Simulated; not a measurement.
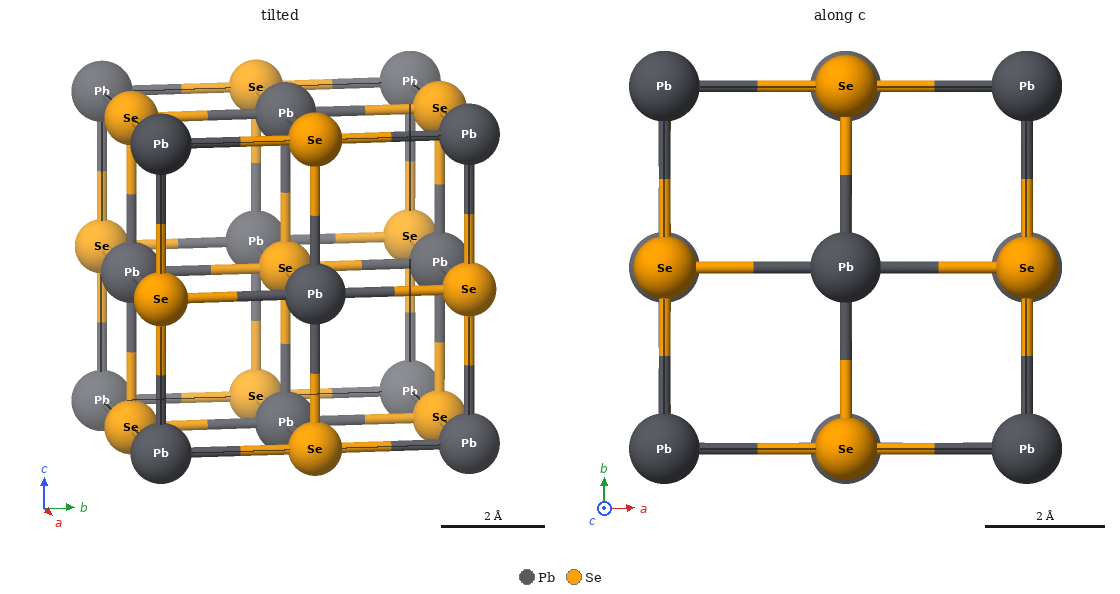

Ball-and-stick drawing of the structure, looking slightly off an axis and along the c axis. The drawn cell (a repeat of the simulation cell) is drawn as a box.

PbSe, a = 6.142 Å, b = 6.142 Å, c = 6.142 Å, α = 90.03°, β = 89.97°, γ = 89.99°. Strictly the space group is Cm (No. 8, within 0.01 Å). It is a distorted form of a face-centred cubic structure, space group Fm-3m (No. 225) within 0.25 Å: rock salt (NaCl type). It goes back to a structure listed in the Materials Project. Earlier steps of the study may have refined or changed the cell and positions. It went into a calculation with the program.

This one geometry was computed with an electronic-structure code (DFT, plane waves, PAW) at four levels of theory: PBE with spin-orbit coupling, r2SCAN, LDA and PBE.

**Which level gives the highest pressure at this volume, and what does that say about its equilibrium volume?**

Highest: PBE with spin-orbit coupling (1.4 GPa) and PBE (1.9 GPa), which points to the largest equilibrium volume. Lowest, with the smallest volume: LDA (-2.6 GPa). Levels within 0.5 GPa of each other can't be told apart.

**How does the band gap change with the level of theory?**

PBE with spin-orbit coupling: a gap of 0.17 eV, direct; LDA: a gap of 0.21 eV, direct; PBE: a gap of 0.32 eV, direct; r2SCAN: a gap of 0.60 eV, direct.

**Collect the results in a table.**

| level | cutoff (eV) | k-mesh of the run's cell | gap (eV) | pressure (GPa) |
| --- | --- | --- | --- | --- |
| PBE with spin-orbit coupling | 420 | 6×8×4 | 0.17 | 1.4 |
| r2SCAN | 500 | 6×8×4 | 0.60 | 0.9 |
| LDA | 420 | 6×8×4 | 0.21 | -2.6 |
| PBE | 420 | 6×8×4 | 0.32 | 1.9 |

Gaps are taken on the k-mesh or band path of each run.

Timing: 4 timed runs behind this (inputs of 4 atoms) took 41 s to 4.1 min of wall time each, on 2 threads of Arm Neoverse N1. For example: LDA single point, 41 s; PBE band structure, 52 s; r2SCAN single point, 1.7 min. Launch command: `dft run input.yaml --threads 2 --pin off --max-ram 2211MiB --backend cpu --events-out ev --progress --plain --runs-dir out`. This isn't a like-for-like benchmark. The hosts were shared, so the times are rough. The program was a development build.
